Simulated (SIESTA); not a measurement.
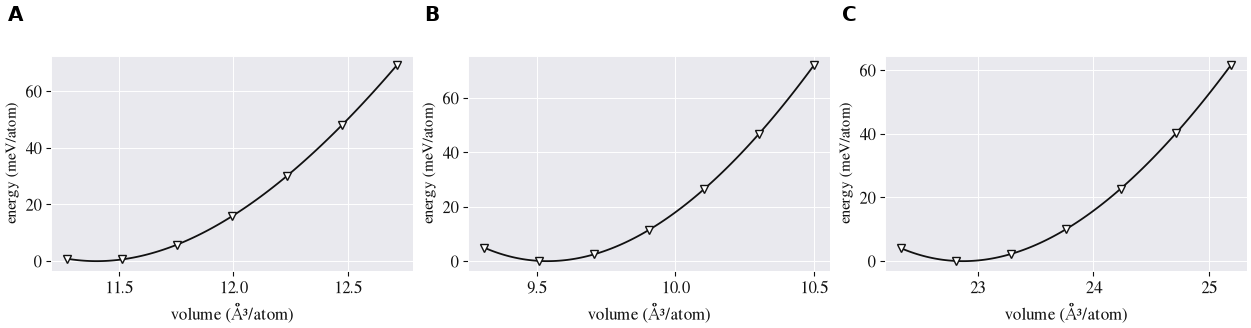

Each panel shows the energy against volume for one of these solids: Cu, Cmcm (No. 63); HfB₂, P6/mmm (No. 191); ZrS₂, P-3m1 (No. 164).

Computed with SIESTA 5.4.2: DFT in numerical atomic orbitals with pseudopotentials, no spin polarisation; energies at scaled volumes of the given cell, shape and fractions fixed, counted from the fit's minimum, third-order Birch-Murnaghan fit. Level: LDA.

Which panel belongs to which solid?

A is Cu (energy from 0.61 meV/atom to 69.14 meV/atom, V0 11.4 Å³/atom, B0 184 GPa); B is HfB₂ (energy from 0.09 meV/atom to 72.01 meV/atom, V0 9.539 Å³/atom, B0 279 GPa); C is ZrS₂ (energy from 0.05 meV/atom to 61.52 meV/atom, V0 22.87 Å³/atom, B0 99 GPa).

For Cu, limits of the calculation: mulliken charges of long orbitals; short basis over semicore shells; the atomic fractions, and in a volume scan the shape, are frozen while scaling, which makes layered, chain and framework solids too stiff.

For HfB₂, limits of the calculation: mulliken charges of long orbitals; short basis over semicore shells; the atomic fractions, and in a volume scan the shape, are frozen while scaling, which makes layered, chain and framework solids too stiff.

For ZrS₂, limits of the calculation: mulliken charges of long orbitals; the atomic fractions, and in a volume scan the shape, are frozen while scaling, which makes layered, chain and framework solids too stiff.

Cost: 3 timed runs behind this (LDA equation of state; inputs of 2 to 3 atoms) took 4.9 to 20 min of wall time each, on one thread of various AMD EPYC and Arm Neoverse processors. The hosts were shared with other jobs, which can slow a run.
